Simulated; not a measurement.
Given this structure:

```cif
data_structure
_symmetry_space_group_name_H-M 'P 1'
_symmetry_Int_Tables_number 1
_cell_length_a 2.4922
_cell_length_b 2.4922
_cell_length_c 14.1002
_cell_angle_alpha 90.000
_cell_angle_beta 90.000
_cell_angle_gamma 120.000
_cell_volume 75.85
loop_
_atom_site_label
_atom_site_type_symbol
_atom_site_fract_x
_atom_site_fract_y
_atom_site_fract_z
_atom_site_occupancy
Co1 Co 0.66667 0.33333 0.35757 1
Co2 Co 0.66667 0.33333 0.78546 1
Co3 Co 0.66667 0.33333 0.07151 1
Co4 Co 0.33333 0.66667 0.64243 1
Co5 Co 0.33333 0.66667 0.92849 1
Co6 Co 0.33333 0.66667 0.21454 1
```

### Describe what this structure looks like.

The element is cobalt. It belongs to space group P-3m1 (No. 164) and has a primitive hexagonal lattice. The cell holds six atoms. Co takes three kinds of site: 2d with nine Co at 2.48 to 2.49 Å; 2d with twelve Co in an anticuboctahedral arrangement at 2.48 to 2.49 Å; 2d with twelve Co in an anticuboctahedral arrangement at 2.48 to 2.49 Å. The contacts within bonding distance build Co layers parallel to (001).

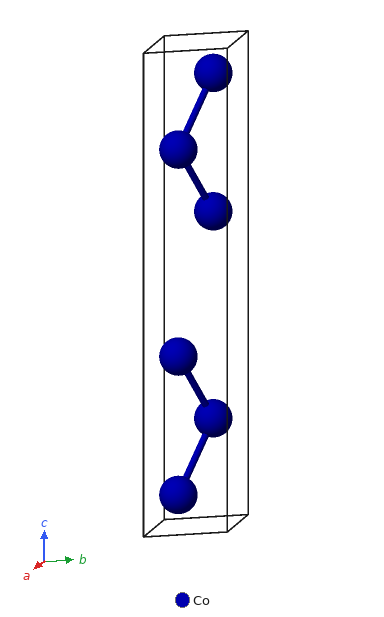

This ball-and-stick model is shown slightly off an axis. The edges of the conventional unit cell are marked. Colours: cobalt blue.

It goes back to a structure as deposited in the Crystallography Open Database. The crystal was then opened or pressed together across a cut. The program was used for an electronic-structure calculation on it.

The PBE single point behind this (6 atoms in its input) took 66 s on 2 threads of AMD EPYC 9R45 (Zen 5), with a peak memory of 2.3 GiB. Launch command: `dft run input.yaml --threads 2 --pin off --max-ram 5120MiB --backend cpu --events-out ev --progress --plain --runs-dir out`. The host was shared with other jobs. The program was a development build.
